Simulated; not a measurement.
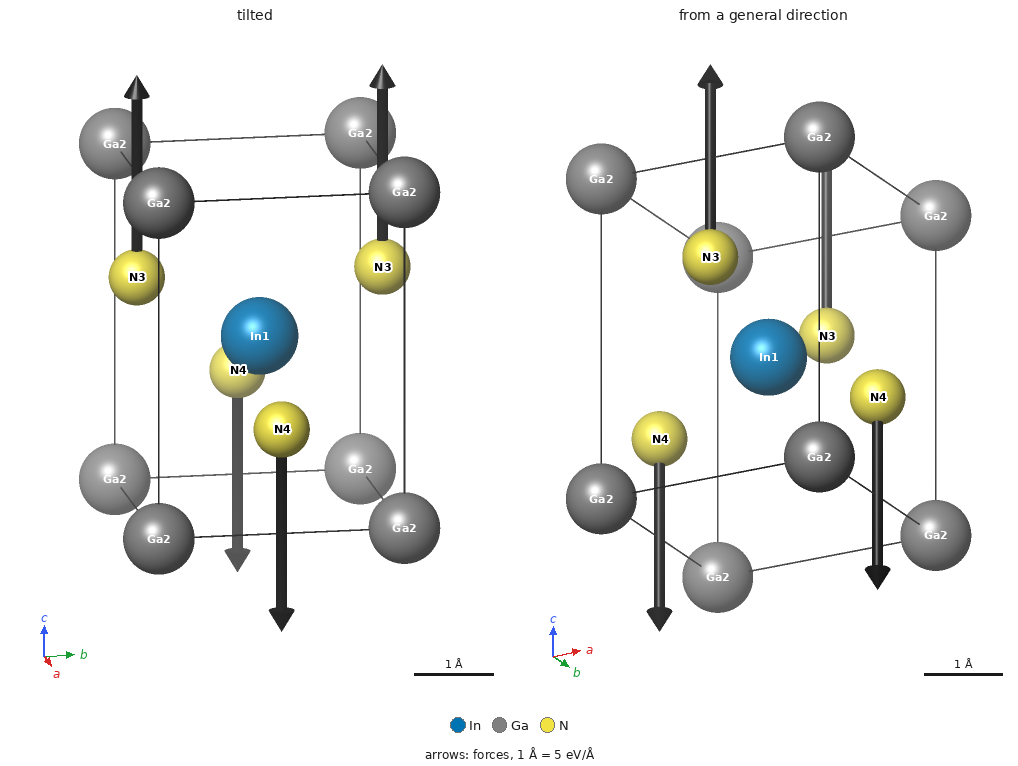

We look at a spheres-only model of the crystal slightly off an axis and from a general direction. The simulation cell is drawn as a box. The arrows are the computed forces on the atoms.

System: InGaN2. Level of theory and settings: DFT PBE, scalar-relativistic, plane waves, PAW, 420 eV cutoff, a 12×12×8 grid in reciprocal space, Gaussian smearing of 0.02 eV, no spin polarisation.

**Is the structure at rest?**

No. The atoms still feel forces of up to about 12 eV/Å, far above a usual threshold of 0.01 to 0.03 eV/Å.

**Which atom is pushed hardest?**

N3 and N4, about 12 eV/Å.

Its origin is a structure listed in the Materials Project, with elements exchanged, so it need not be a known form of the compound. The cell was then strained or its atoms displaced on purpose. It was run through an electronic-structure code as a DFT input.

The PBE single point behind this (4 atoms in its input) took 28 s of wall time on one thread (processor not recorded). Launch command: `dft run input.yaml --threads 1 --pin off --max-ram 1331MiB --backend cpu --events-out ev --progress --plain --runs-dir out`. The program was a development build.
